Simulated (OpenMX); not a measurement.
# AlNi: 7 runs along one coordinate

System: AlNi (2 atoms in the cell).
Method: Kohn-Sham DFT of a periodic cell, LDA, OpenMX 2013 LDA set, spin-polarised (OpenMX 3.8.5).

The 7 runs differ only in the geometry, by an even scaling of the cell at fixed fractional positions. The structure derives from an entry of the Crystallography Open Database.

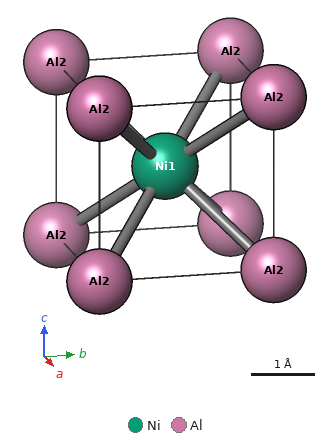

Figure 1. The structure of run 4 (ball-and-stick view of the cell of the calculation, seen slightly off an axis; atoms are numbered from 1 in the order of the input). An atom can appear more than once, as a periodic image.

## Input of run 4
```
System.CurrrentDirectory             ./
System.Name                          AlNi
DATA.PATH                            ./DFT_DATA13
level.of.stdout                      1
level.of.fileout                     1
Species.Number                       2
<Definition.of.Atomic.Species
  Ni  Ni6.0H-s3p2d2          Ni_CA13H
  Al  Al7.0-s2p2d1           Al_CA13
Definition.of.Atomic.Species>

Atoms.Number                         2
Atoms.SpeciesAndCoordinates.Unit     FRAC
<Atoms.SpeciesAndCoordinates
    1  Ni    0.5000000000    0.5000000000    0.5000000000   9.500  8.500
    2  Al    0.0000000000    0.0000000000    0.0000000000   1.500  1.500
Atoms.SpeciesAndCoordinates>

Atoms.UnitVectors.Unit               Ang
<Atoms.UnitVectors
     2.8810000000    0.0000000000    0.0000000000
     0.0000000000    2.8810000000    0.0000000000
     0.0000000000    0.0000000000    2.8810000000
Atoms.UnitVectors>

scf.XcType                           LSDA-CA
scf.SpinPolarization                 on
scf.ElectronicTemperature            580.226
scf.energycutoff                     500.0
scf.maxIter                          160
scf.EigenvalueSolver                 band
scf.Kgrid                            9 9 9
scf.Mixing.Type                      rmm-diisk
scf.Init.Mixing.Weight               0.01
scf.Min.Mixing.Weight                0.001
scf.Max.Mixing.Weight                0.2
scf.Mixing.History                   40
scf.Mixing.StartPulay                15
scf.criterion                        1.0e-8
scf.stress.tensor                    on
MD.Type                              nomd
Band.dispersion                      on
Band.Nkpath                          6
<Band.kpath
   11   0.000000  0.000000  0.000000    0.000000  0.500000  0.000000  G X
   11   0.000000  0.500000  0.000000    0.500000  0.500000  0.000000  X M
   15   0.500000  0.500000  0.000000    0.000000  0.000000  0.000000  M G
   18   0.000000  0.000000  0.000000    0.500000  0.500000  0.500000  G R
   15   0.500000  0.500000  0.500000    0.000000  0.500000  0.000000  R X
   11   0.500000  0.500000  0.000000    0.500000  0.500000  0.500000  M R
Band.kpath>
```

Command:
```bash
openmx AlNi.dat -nt 1 > AlNi.std
```

Run 6 has the same physical settings and fractional positions; its lattice vectors (Å) are:
```
   2.918912    0.000000    0.000000
   0.000000    2.918912    0.000000
   0.000000    0.000000    2.918912
```

## Results, with one run withheld

```csv
run,volume per atom (Å³),"free energy per atom, from the lowest run given (meV)"
1,11.239,2.10
2,11.478,0.00
3,11.717,3.66
4,11.956,12.33
5,12.196,25.84
6,12.435,?
7,12.674,64.68
```

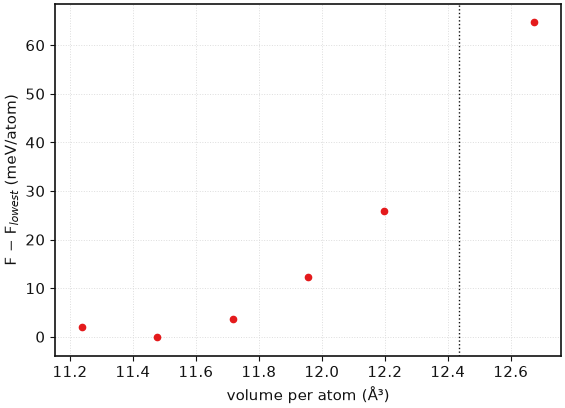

Figure 2. Free energy per atom of the runs given; the dotted line marks run 6.

Estimate the energy of run 6 from the others.

A cubic polynomial in V^(−2/3) (the Birch–Murnaghan form), fitted to the 6 runs given, misses them by at most 0.05 meV per atom. With x = V^(−2/3) − 0.19227 Å⁻², it reads F = 8.3287 − 3591 x + 3.8433e+05 x² + 42576 x³ (meV per atom). At run 6 it gives 43.37 meV per atom, and the run itself gives 43.48. The fit has its minimum at 11.442 Å³ per atom, where V d²F/dV² gives 186 GPa: the bulk modulus at this level, since symmetry fixes the shape and the positions.

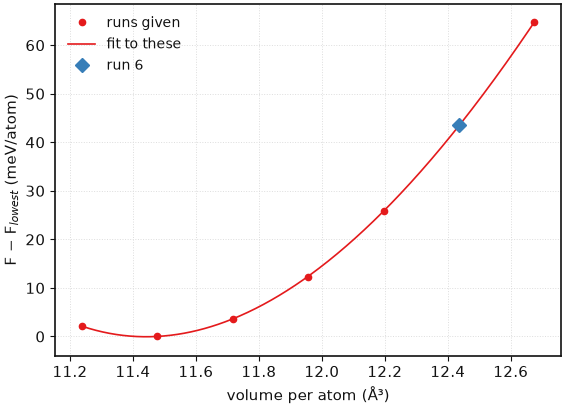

Figure 3. The fit and the withheld run.

## Some lines of the output (run 6)
```
[...]
  Cell_Volume =    167.826146005134 (Bohr^3)
        Total energy (Hartree) at MD = 1
   kloop=0
   kloop=1
   kloop=364
```

Notes: With a small basis of atomic orbitals these values can differ much from converged plane-wave results.

Wall-clock times with 2 atoms in the input: LDA single point (6 runs), 3.2 to 4.2 min each; LDA band structure, 3.9 min. They ran on one thread of Intel Xeon 6975P-C (Granite Rapids). Each time covers all that its run computed. The hosts were shared with other jobs.
